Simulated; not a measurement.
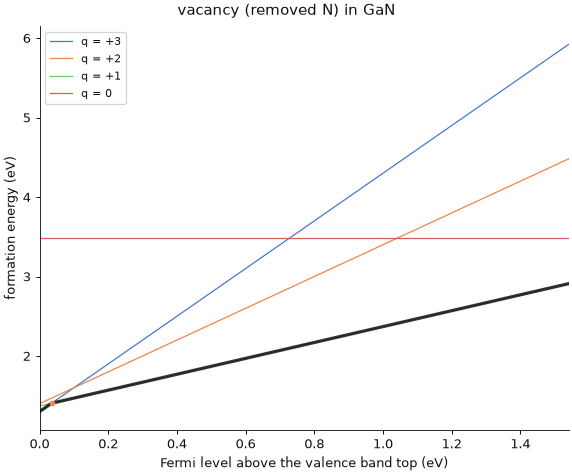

Calculation: charge states of a point defect in a periodic supercell, each relaxed, energies over the elements' standard states with the Fermi level at the host's valence band top, point-charge and potential alignment terms added, no band filling term, levels over that top; plane waves with PAW datasets; energies extrapolated to zero smearing. Level: PBE, allowed.

| setting | value |
| --- | --- |
| host atoms in supercell | 32 |
| wave cutoff | 420 eV |
| k mesh | 2×2×2 |
| occupations | Gaussian |
| smearing width | 0.01 eV |
| k shift | (0.5, 0.5, 0.5) (mesh steps) |
| start displacement | 0.05 Å |
| defect kind | vacancy |
| removed element | N |
| added element | none |
| defect place | (0.75, 0.75, 0.75) (fraction of the host cell vector) |
| host gap | 1.541 eV |
| static dielectric xx yy zz | (11, 11, 11) |

Cell as given: a = 3.216 Å, b = 3.216 Å, c = 3.216 Å, α = 60.00°, β = 60.00°, γ = 60.00°; 2 atoms.

Formation energy of each charge state against the Fermi level for vacancy (removed N) in GaN. The thick line follows the lowest charge state; the axis spans the host's computed gap.

The stable charge changes at 0.04 eV (+3/+1) above the valence band top. The lowest state is +3 at the valence band top, +1 at mid-gap and +1 at the conduction band bottom, 1.54 eV higher. Charge +2 is never the lowest although its neighbours on both sides are, a negative-U behaviour. With the Fermi level at mid-gap the formation energy is 2.1 eV against the elements' standard states.

Caveats: a crossing between the sampled k points may be missed; bands overlap; charged cell in a neutralising background; coarse k mesh; potential alignment in doubt; random start near the defect, other minima possible; small supercell; starting moments lost.

Wall times: PBE single point (32 atoms), 6 s on 4 threads of Arm Neoverse V2; PBE relaxation (4 runs, 31 atoms), 57 s to 3.2 min each on 4 threads of Arm Neoverse V1. Launch command of the longest: `dft run input.yaml --threads 4 --pin off --max-ram 10240MiB --backend cpu --events-out ev --progress --plain --runs-dir out`. The times give a sense of scale, and aren't a controlled comparison. The machines were shared with other jobs. The program was a development build.
